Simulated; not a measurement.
LiNbO3: geometry relaxation (part 1 of 5)

- system: LiNbO3 (slab, 30 atoms in the cell)
- method: DFT PBEsol, scalar-relativistic, plane waves, PAW, no spin polarisation

The structure derives from an entry of the Crystallography Open Database. It belongs to a series of runs on one base structure; here: (1 0 1) slab, atoms relaxed. Figures and captions count atoms from 1; the log counts them from 0 in places.

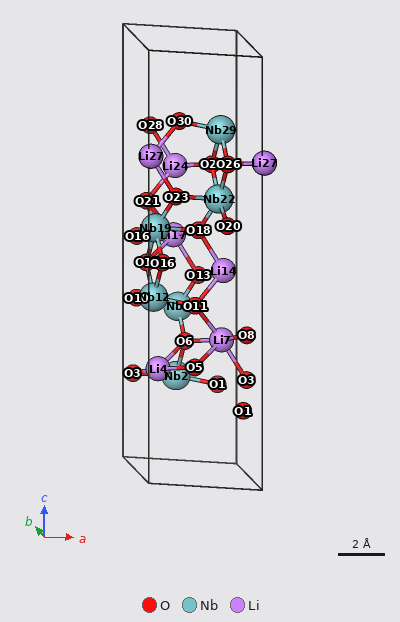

Figure 1. The input geometry (ball-and-stick view of the cell of the calculation, with the vacuum cut short, seen slightly off an axis; atoms are numbered from 1 in the order of the input). An atom can appear more than once, as a periodic image.

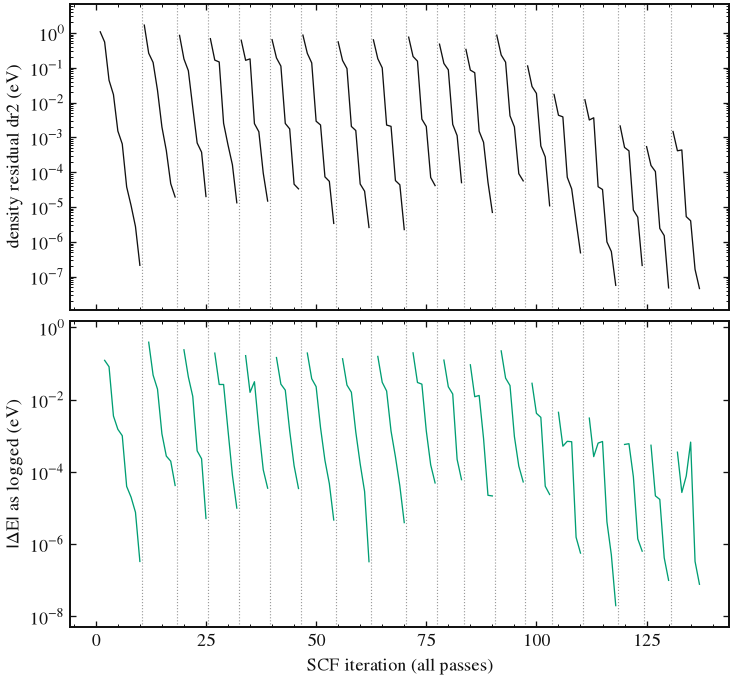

Figure 2. Convergence of the self-consistent field: density residual dr2 and size of the energy change against the SCF iteration. The dotted lines part the SCF passes of the relaxation: geometry steps, rejected trials and re-solves on a re-selected basis. The 19 passes take 6 to 10 iterations each, 137 in all.

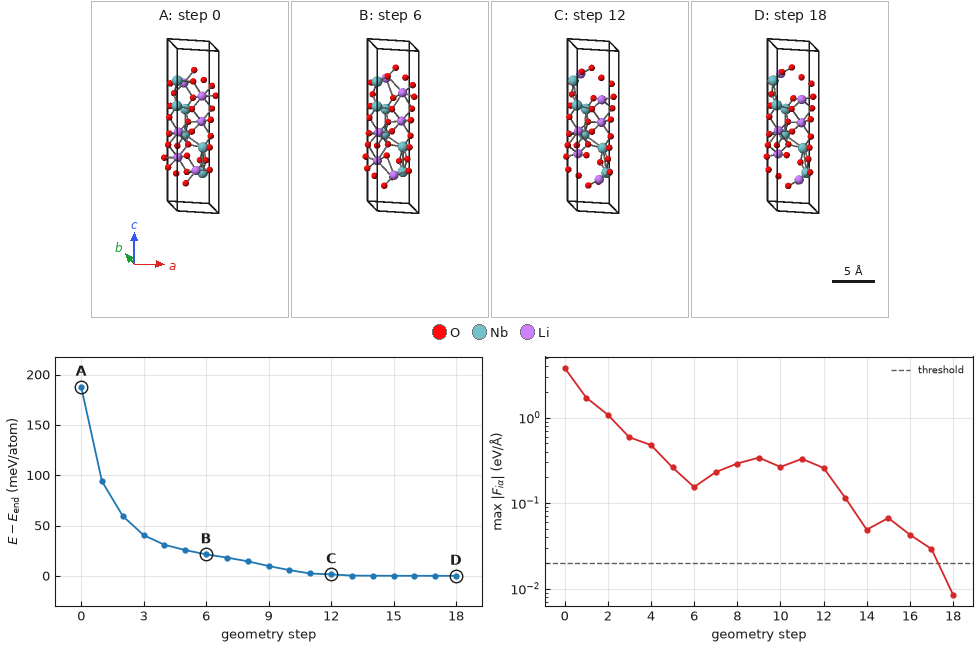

Figure 3. Frames of the relaxation (ball-and-stick view of the cell of the calculation, with the vacuum cut short (origin shifted), with bonded neighbours outside it, seen slightly off an axis) above the curves, on which the letters mark them (the first geometry is step 0 here and step 1 in the log).

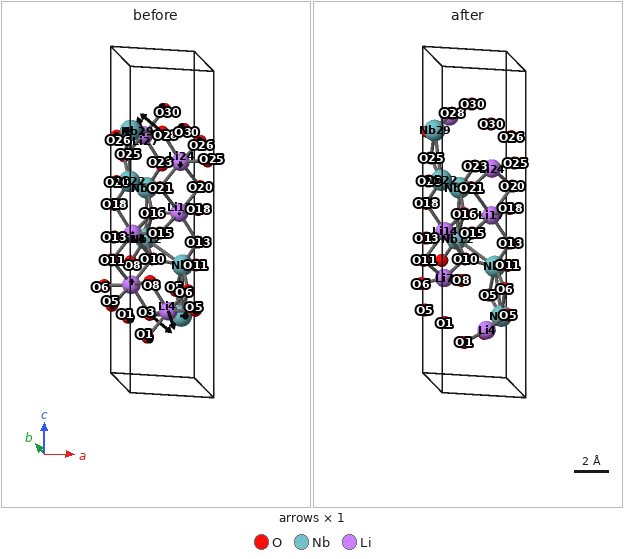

Figure 4. Before (left) and after (right) the relaxation, at one scale (ball-and-stick view of the cell of the calculation, with the vacuum cut short (origin shifted), with bonded neighbours outside it, seen slightly off an axis). The black arrows give the displacements, at true length. The largest moves, 1.88 Å, are those of O3 and O28. Largest moves by element: O 1.88 Å, Li 1.30 Å, Nb 0.78 Å. The cell stays as it was. Among the contacts that change: Li24–O28 2.138 → 4.089 Å, Li4–O8 2.138 → 3.344 Å, Li4–O6 2.239 → 3.265 Å, Li24–O26 2.239 → 2.801 Å. Near contacts open: Li24–O28 (2.14 → 4.09 Å), Li4–O6 (2.24 → 3.27 Å), Li4–O8 (2.14 → 3.34 Å), O23–Li27 (2.14 → 3.34 Å). Among the angles that change: O28–Nb29–O30 160.2° → 111.2°, Nb22–Nb29–O28 85.6° → 124.0°, Nb2–O3–Li4 87.3° → 117.0°. The energy falls by 188 meV per atom in 18 geometry steps. Largest force component: 3.8 eV/Å at the start, 0.0085 eV/Å at the end. (Atoms are counted from 1 in the order of the input.)

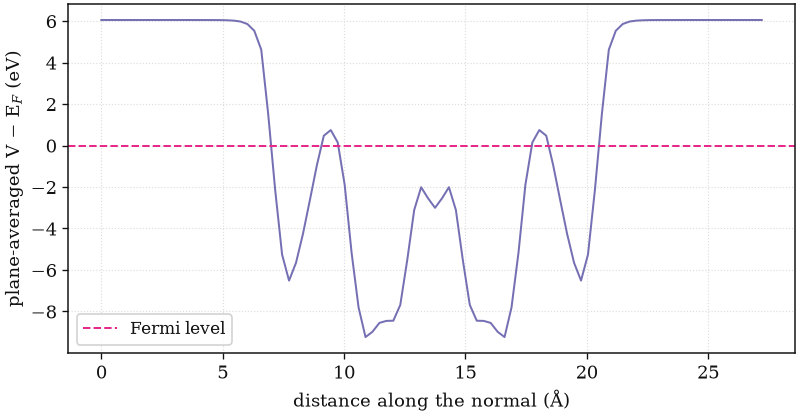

Figure 5. Plane average of the electrostatic potential energy of an electron across the cell, from the Fermi level. The vacuum level lies 6.05 eV above the Fermi level.

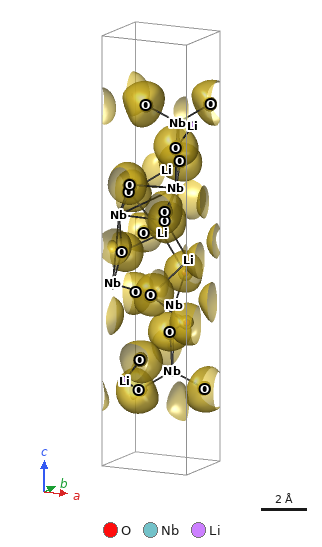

Figure 6. Isosurface of the electron localisation function at 0.65 (yellow), seen at an oblique angle. Only the valence region is drawn (cores and ρ < 0.01 e/Å³ removed). Sticks mark near contacts. Values along some short contacts: Nb–O (1.77 Å): the ELF peaks at about 0.75 in the valence shell of O, 0.5 Å from its nucleus, and drops to about 0.35 between the two atoms. Li–O (1.81 Å): the ELF is about 0.60 at the midpoint. The fields are those of the smooth PAW valence density.

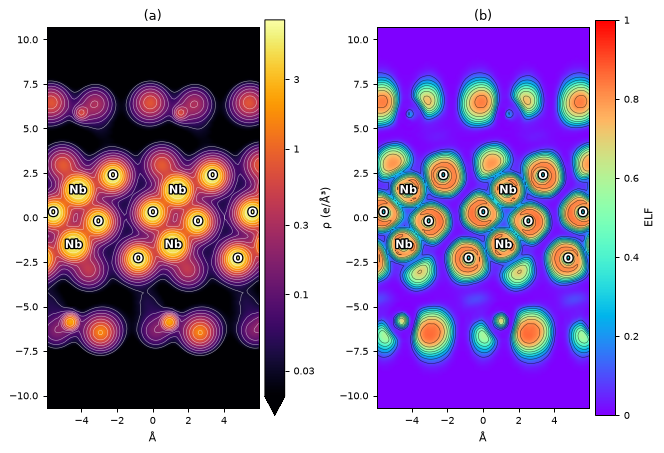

Figure 7. (a) valence electron density; (b) ELF on the (100) plane of the calculation cell, a cut from vacuum to vacuum. Nb–O (1.89 Å): the density is about 1.2 e/Å³ at the midpoint; the ELF peaks at about 0.80 in the valence shell of O, 0.6 Å from its nucleus, and drops to about 0.30 between the two atoms. The density dies away to nearly zero in the vacuum. The strong features right at Nb lie inside the PAW spheres (semicore, d or f shells) and say nothing about bonding.

The input that produced these results follows, with the program's output.

### Input file
```yaml
crystal:
  lattice:
    - [5.1951977187, 0.0, 0.0]
    - [-2.5975988593, 4.9596543337, 0.0]
    - [0.0, 0.0, 27.4958132697]
  atoms:
    - { symbol: O, position: [0.8371933402, 0.0197662174, 0.2727688003] }
    - { symbol: Nb, position: [0.4402563294, 0.8805126588, 0.2885776329] }
    - { symbol: O, position: [0.997831763, 0.5998454551, 0.2996839626] }
    - { symbol: Li, position: [0.1509798552, 0.3019597104, 0.3216839127] }
    - { symbol: O, position: [0.4347703041, 0.1283430003, 0.334504927] }
    - { symbol: O, position: [0.4766944226, 0.694586453, 0.3535531424] }
    - { symbol: Li, position: [0.7604848714, 0.5209697429, 0.3663741566] }
    - { symbol: O, position: [0.9136329636, 0.2230839981, 0.3883741067] }
    - { symbol: Nb, position: [0.4712083972, 0.9424167945, 0.3994804364] }
    - { symbol: O, position: [0.0742713864, 0.8031632358, 0.415289269] }
    - { symbol: O, position: [0.4743482491, 0.2940760352, 0.4287397657] }
    - { symbol: Nb, position: [0.0774112383, 0.1548224765, 0.4445485982] }
    - { symbol: O, position: [0.6349866719, 0.8741552729, 0.4556549279] }
    - { symbol: Li, position: [0.7881347641, 0.5762695281, 0.477654878] }
    - { symbol: O, position: [0.0719252129, 0.402652818, 0.4904758923] }
    - { symbol: O, position: [0.1138493314, 0.9688962707, 0.5095241077] }
    - { symbol: Li, position: [0.3976397803, 0.7952795606, 0.522345122] }
    - { symbol: O, position: [0.5507878725, 0.4973938159, 0.5443450721] }
    - { symbol: Nb, position: [0.1083633061, 0.2167266122, 0.5554514018] }
    - { symbol: O, position: [0.7114262953, 0.0774730536, 0.5712602343] }
    - { symbol: O, position: [0.111503158, 0.5683858529, 0.584710731] }
    - { symbol: Nb, position: [0.7145661471, 0.4291322943, 0.6005195636] }
    - { symbol: O, position: [0.2721415807, 0.1484650906, 0.6116258933] }
    - { symbol: Li, position: [0.4252896729, 0.8505793459, 0.6336258434] }
    - { symbol: O, position: [0.7090801218, 0.6769626358, 0.6464468576] }
    - { symbol: O, position: [0.7510042403, 0.2432060885, 0.665495073] }
    - { symbol: Li, position: [0.0347946892, 0.0695893784, 0.6783160873] }
    - { symbol: O, position: [0.1879427814, 0.7717036336, 0.7003160374] }
    - { symbol: Nb, position: [0.745518215, 0.49103643, 0.7114223671] }
    - { symbol: O, position: [0.3485812042, 0.3517828713, 0.7272311997] }
basis:
  ecutwfc: 420
kpoints:
  mp_grid: { grid: [6, 6, 1] }
hamiltonian:
  xc: pbesol
scf:
  occupations: { method: gaussian, width: 0.05 }
output:
  forces: true
  eigenvalues: true
  write_density: true
  write_potential: true
  elf: true
  volumetric_format: npy
relax:
  adjacent_minimum: "off"
  f_tol: 0.02
  max_steps: 60
efield:
  axis: 3
  dipole_correction: true
  ramp_width: 0.04
```

Run as:
```bash
dft run input.yaml --threads 4 --pin off --max-ram 10240MiB --backend cpu --events-out ev --progress --plain --runs-dir out
```

### Log
```
Engine: dft, x86_64-unknown-linux-gnu
Pseudopotentials: kind: paw
Pseudopotential: O, paw, valence charge 6, recommended cutoff 420 eV (normal), O.paw
Pseudopotential: Nb, paw, valence charge 13, recommended cutoff 420 eV (normal), Nb.paw
Pseudopotential: Li, paw, valence charge 3, recommended cutoff 420 eV (normal), Li.paw
Functional definition: PBEsol
  exchange = pbesol_x
  correlation = pbesol_c
Crystal: 30 atoms, lattice volume = 708.468 Å³
Basis set: ecut = 420 eV, 13895 PW (Γ), exchange–correlation on 72×80×384 points (8 copies of the dense FFT grid, shifted against one another)
Bands: 132, of which v1, the nominal top of the filled ones, is band 102 counted from 1 (101 counted from 0)
Symmetry: 1 space group operations
k-points: 20 of 36 (time reversal used)
Non-local potential: O, projectors of the file, l = 0: 2, l = 1: 2, l = 2: 1
Non-local potential: Nb, projectors of the file, l = 0: 3, l = 1: 2, l = 2: 2, l = 3: 1
Non-local potential: Li, projectors of the file, l = 0: 3, l = 1: 2, l = 2: 1
PAW form: soft (Blöchl's): semilocal exchange-correlation on the pseudo side does not see the compensation charge
PAW frozen core: O, regenerated for the run's functional, and the local potential with it (the file was generated under x = pbe(κ = 0.804, μ = 0.2195149727645171), c = pbe(β = 0.06672455060314922))
PAW frozen core: Nb, regenerated for the run's functional, and the local potential with it (the file was generated under x = pbe(κ = 0.804, μ = 0.2195149727645171), c = pbe(β = 0.06672455060314922))
PAW one-centre angular grid: O, 110 points (default); XC on 64 Gauss nodes
PAW one-centre angular grid: Nb, 590 points (default); XC on 64 Gauss nodes
PAW one-centre angular grid: Li, 110 points (default); XC on 64 Gauss nodes
Initial density: superposition of atomic densities (neutral atoms: chi_scale 0, normalization atom), corrected by the library's trained network
Initial wavefunctions: pseudopotential atomic-orbital guess
Functional: x = pbesol(κ = 0.804, μ = 0.12345679012345678), c = pbesol(β = 0.046)
SCF iter   1: F=—  HF=-38307.957524 eV  |F-HF|=—  |Δ(HF+E_count)|=         —  Δρ=1.28e-2  dr2=1.08e0  ethr=1.77e-3  p=0.000 e·Å  D=1.60e-11 V/Å  ΔV_dip=-0.00 eV  dr2_dipole=1.94e-9  V_vac-E_F(+/−)=4.11/4.11 eV  ⟨swp⟩=7.2  Hψ=10366  notcnv=0  defer=160
efield: sawtooth ramp at fractional position 0.9800 (placed from the atoms, in the widest stretch of the axis that holds none; the zero of the levels goes with the place), width 0.0400; the density the first Hamiltonian is built on has a dipole p = 0.000 e·Å; the dipole correction subtracts the counter field D = 1.60e-11 V/Å, which shifts the + side's vacuum level by -0.00 eV against the − side's; the planar-averaged density in the ramp window peaks in size at 3.5e-6 e/Å³
preconditioner: auto → Resta (q_TF=auto, 2.217 Å⁻¹)  ε∞=3.6  [insulator: Δε(μ)=1.407 eV  Ē_g=10.396 eV  σ=0.050 eV  W_gap=1.00  n_scr=108 (ndim 8)  ℏωp=16.7 eV  f_vac=0.488  D(μ)=0.00/eV (n_scr^D=0)  ε∞_Penn≈3.6  vacuum switching on, ρ_ref=7.8e-3 e/Å³]
SCF iter   2: F=—  HF=-38307.834832 eV  |F-HF|=—  |Δ(HF+E_count)|=   1.23e-1  Δρ=7.79e-3  dr2=5.49e-1  ethr=5.30e-4  p=0.000 e·Å  D=3.79e-6 V/Å  ΔV_dip=-0.00 eV  dr2_dipole=1.91e-9  V_vac-E_F(+/−)=4.25/4.25 eV  ⟨swp⟩=2.2  Hψ=4389  notcnv=0  defer=500
SCF iter   3: F=—  HF=-38307.753011 eV  |F-HF|=—  |Δ(HF+E_count)|=   8.18e-2  Δρ=2.67e-3  dr2=4.38e-2  ethr=2.69e-4  p=0.000 e·Å  D=1.61e-6 V/Å  ΔV_dip=-0.00 eV  dr2_dipole=3.31e-11  V_vac-E_F(+/−)=4.21/4.21 eV  ⟨swp⟩=2.1  Hψ=3322  notcnv=0  defer=500
SCF iter   4: F=—  HF=-38307.749468 eV  |F-HF|=—  |Δ(HF+E_count)|=   3.54e-3  Δρ=1.41e-3  dr2=1.70e-2  ethr=2.15e-5  p=0.000 e·Å  D=4.97e-7 V/Å  ΔV_dip=-0.00 eV  dr2_dipole=8.37e-12  V_vac-E_F(+/−)=4.26/4.26 eV  ⟨swp⟩=2.0  Hψ=3367  notcnv=0  defer=500
SCF iter   5: F=—  HF=-38307.747952 eV  |F-HF|=—  |Δ(HF+E_count)|=   1.52e-3  Δρ=4.84e-4  dr2=1.53e-3  ethr=8.35e-6  p=-0.000 e·Å  D=-4.85e-8 V/Å  ΔV_dip=0.00 eV  dr2_dipole=3.29e-14  V_vac-E_F(+/−)=4.27/4.27 eV  ⟨swp⟩=2.0  Hψ=2586  notcnv=0  defer=500
SCF iter   6: F=—  HF=-38307.748967 eV  |F-HF|=—  |Δ(HF+E_count)|=   1.01e-3  Δρ=2.93e-4  dr2=6.50e-4  ethr=7.50e-7  p=-0.000 e·Å  D=-1.68e-7 V/Å  ΔV_dip=0.00 eV  dr2_dipole=1.83e-12  V_vac-E_F(+/−)=4.28/4.28 eV  ⟨swp⟩=2.0  Hψ=4200  notcnv=0  defer=500
SCF iter   7: F=—  HF=-38307.749007 eV  |F-HF|=—  |Δ(HF+E_count)|=   3.98e-5  Δρ=7.11e-5  dr2=3.79e-5  ethr=3.19e-7  p=-0.000 e·Å  D=-1.22e-8 V/Å  ΔV_dip=0.00 eV  dr2_dipole=1.01e-13  V_vac-E_F(+/−)=4.28/4.28 eV  ⟨swp⟩=2.0  Hψ=3298  notcnv=0  defer=500
SCF iter   8: F=—  HF=-38307.749027 eV  |F-HF|=—  |Δ(HF+E_count)|=   2.01e-5  Δρ=4.17e-5  dr2=1.11e-5  ethr=4.90e-9  p=0.000 e·Å  D=3.63e-8 V/Å  ΔV_dip=-0.00 eV  dr2_dipole=4.21e-13  V_vac-E_F(+/−)=4.28/4.28 eV  ⟨swp⟩=21.7  Hψ=28115  notcnv=0
iter 9 did not close the SCF: its close was put off until two iterations running show no level that it waits for move by more than its bar (scf_convergence_deferred on its scf_iter line)
SCF iter   9: F=-38307.749033 eV  HF=-38307.749034 eV  |F-HF|=1.12e-6  |Δ(HF+E_count)|=   7.64e-6  Δρ=1.69e-5  dr2=2.76e-6  ethr=4.90e-9  p=-0.000 e·Å  D=-9.93e-8 V/Å  ΔV_dip=0.00 eV  dr2_dipole=1.72e-12  V_vac-E_F(+/−)=4.28/4.28 eV  ⟨swp⟩=14.9  Hψ=23886  notcnv=0
SCF iter  10: F=-38307.749035 eV  HF=-38307.749035 eV  |F-HF|=2.05e-7  |Δ(HF+E_count)|=   3.34e-7  Δρ=5.33e-6  dr2=2.13e-7  ethr=1.36e-9  p=0.000 e·Å  D=5.40e-8 V/Å  ΔV_dip=-0.00 eV  dr2_dipole=1.00e-12  V_vac-E_F(+/−)=4.28/4.28 eV  ⟨swp⟩=10.1  Hψ=19108  notcnv=0
SCF 1 converged in 10 iterations: F = -38307.749035 eV  dr2 = 2.13e-7
  greatest PAW one-centre occupation: 1.000 electrons in one spin orbital (limit 2), on the Li atom at site 16 (counted from 0), in its partial waves of l = 0
relax step   1: F+E_penalty+E_count = -38307.74903486 eV  Δ(F+E_penalty+E_count) = +0.000e0 eV  max|allowed force component| = 3.818e0 eV/Å  Δτ_max = 0.0000 Å  (10 SCF iters, dr2 threshold 1.00e-5 eV, accepted)
Initial density: handed on by an earlier stage of this run
Initial wavefunctions: those handed on with the density
iter 1 solved again at ethr=8.30e-4 eV; its pass at ethr=3.10e-3 eV (dr2=1.69e0 eV) is discarded
SCF iter   1: F=—  HF=-38311.028230 eV  |F-HF|=—  |Δ(HF+E_count)|=         —  Δρ=1.38e-2  dr2=1.68e0  ethr=8.30e-4  p=0.000 e·Å  D=5.40e-8 V/Å  ΔV_dip=-0.00 eV  dr2_dipole=6.43e-12  V_vac-E_F(+/−)=4.47/4.47 eV  ⟨swp⟩=1.0  Hψ=9717  notcnv=0  defer=258
efield: sawtooth ramp at fractional position 0.9800 (handed on by an earlier solve), width 0.0400; the density the first Hamiltonian is built on has a dipole p = 0.000 e·Å; the dipole correction subtracts the counter field D = 5.40e-8 V/Å, which shifts the + side's vacuum level by -0.00 eV against the − side's; the planar-averaged density in the ramp window peaks in size at 1.2e-6 e/Å³
preconditioner: auto → Resta (q_TF=auto, 2.217 Å⁻¹)  ε∞=3.3  [insulator: Δε(μ)=2.162 eV  Ē_g=10.922 eV  σ=0.050 eV  W_gap=1.00  n_scr=108 (ndim 8)  ℏωp=16.7 eV  f_vac=0.493  D(μ)=0.00/eV (n_scr^D=0)  ε∞_Penn≈3.3  vacuum switching on, ρ_ref=8.7e-3 e/Å³]
SCF iter   2: F=—  HF=-38310.637307 eV  |F-HF|=—  |Δ(HF+E_count)|=   3.91e-1  Δρ=7.28e-3  dr2=2.62e-1  ethr=8.23e-4  p=-0.000 e·Å  D=-7.47e-6 V/Å  ΔV_dip=0.00 eV  dr2_dipole=2.70e-9  V_vac-E_F(+/−)=4.71/4.71 eV  ⟨swp⟩=2.5  Hψ=6295  notcnv=0  defer=415
SCF iter   3: F=—  HF=-38310.589307 eV  |F-HF|=—  |Δ(HF+E_count)|=   4.80e-2  Δρ=4.20e-3  dr2=1.42e-1  ethr=1.29e-4  p=-0.000 e·Å  D=-2.05e-6 V/Å  ΔV_dip=0.00 eV  dr2_dipole=4.50e-12  V_vac-E_F(+/−)=4.81/4.81 eV  ⟨swp⟩=2.0  Hψ=3918  notcnv=0  defer=488
SCF iter   4: F=—  HF=-38310.569701 eV  |F-HF|=—  |Δ(HF+E_count)|=   1.96e-2  Δρ=1.82e-3  dr2=2.25e-2  ethr=6.96e-5  p=-0.000 e·Å  D=-2.90e-6 V/Å  ΔV_dip=0.00 eV  dr2_dipole=2.25e-10  V_vac-E_F(+/−)=4.92/4.92 eV  ⟨swp⟩=2.0  Hψ=3422  notcnv=0  defer=488
SCF iter   5: F=—  HF=-38310.568558 eV  |F-HF|=—  |Δ(HF+E_count)|=   1.14e-3  Δρ=5.41e-4  dr2=2.00e-3  ethr=1.11e-5  p=-0.000 e·Å  D=-1.57e-6 V/Å  ΔV_dip=0.00 eV  dr2_dipole=5.70e-11  V_vac-E_F(+/−)=4.94/4.94 eV  ⟨swp⟩=2.0  Hψ=3869  notcnv=0  defer=484
SCF iter   6: F=—  HF=-38310.568833 eV  |F-HF|=—  |Δ(HF+E_count)|=   2.75e-4  Δρ=2.56e-4  dr2=4.20e-4  ethr=9.81e-7  p=-0.000 e·Å  D=-7.03e-7 V/Å  ΔV_dip=0.00 eV  dr2_dipole=5.03e-12  V_vac-E_F(+/−)=4.95/4.95 eV  ⟨swp⟩=2.0  Hψ=3645  notcnv=0  defer=484
SCF iter   7: F=—  HF=-38310.569032 eV  |F-HF|=—  |Δ(HF+E_count)|=   1.99e-4  Δρ=7.91e-5  dr2=4.71e-5  ethr=2.06e-7  p=-0.000 e·Å  D=-1.50e-7 V/Å  ΔV_dip=0.00 eV  dr2_dipole=1.10e-14  V_vac-E_F(+/−)=4.96/4.96 eV  ⟨swp⟩=2.0  Hψ=3289  notcnv=0  defer=484
SCF iter   8: F=-38310.569062 eV  HF=-38310.569074 eV  |F-HF|=1.19e-5  |Δ(HF+E_count)|=   4.23e-5  Δρ=4.64e-5  dr2=1.95e-5  ethr=2.31e-8  p=-0.000 e·Å  D=-8.05e-8 V/Å  ΔV_dip=0.00 eV  dr2_dipole=3.01e-14  V_vac-E_F(+/−)=4.97/4.97 eV  ⟨swp⟩=22.1  Hψ=29915  notcnv=0
SCF 2 converged in 8 iterations: F = -38310.569062 eV  dr2 = 1.95e-5
  greatest PAW one-centre occupation: 1.000 electrons in one spin orbital (limit 2), on the Li atom at site 3 (counted from 0), in its partial waves of l = 0
```

Cost: the PBEsol relaxation behind this (30 atoms in its input) took 18 min of wall time on 4 threads of Intel Xeon Platinum 8488C (Sapphire Rapids), with a peak memory of 2.9 GiB. The host was shared, and the program was a development build.
